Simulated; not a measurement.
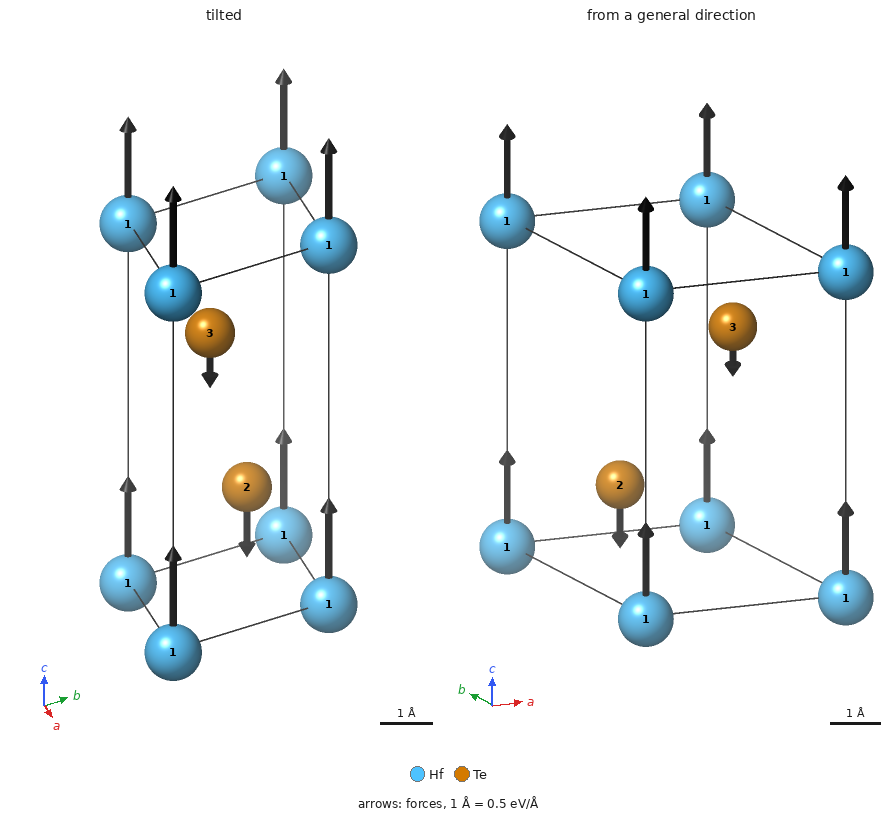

Drawn in the spheres-only manner and seen slightly off an axis and from a general direction. Atoms at the boundary of the simulation cell (the box) are drawn once for each face, edge or corner they touch. The arrows are the computed forces on the atoms.

System: HfTe₂. Results below were computed with DFT PBE, scalar-relativistic, plane waves, PAW; the settings were plane waves up to 420 eV, the zone sampled with 12×12×6 points, Gaussian smearing of 0.1 eV, no spin polarisation.

### Are the atoms in equilibrium?

No. The atoms still feel forces of up to about 0.85 eV/Å, far above a usual threshold of 0.01 to 0.03 eV/Å.

### Find the atom with the largest force.

Hf1, about 0.85 eV/Å.

### State the average force for each kind of atom.

Mean magnitudes: about Hf 0.85 eV/Å, Te 0.42 eV/Å.

Starting structure: a structure listed in the Materials Project. The cell was then strained or its atoms displaced on purpose. It went into a calculation with the program.

Timing: the PBE single point behind this (3 atoms in its input) took 45 s on one thread (processor not recorded). Launch command: `dft run input.yaml --threads 1 --pin off --max-ram 1331MiB --backend cpu --events-out ev --progress --plain --runs-dir out`. The program was a development build.
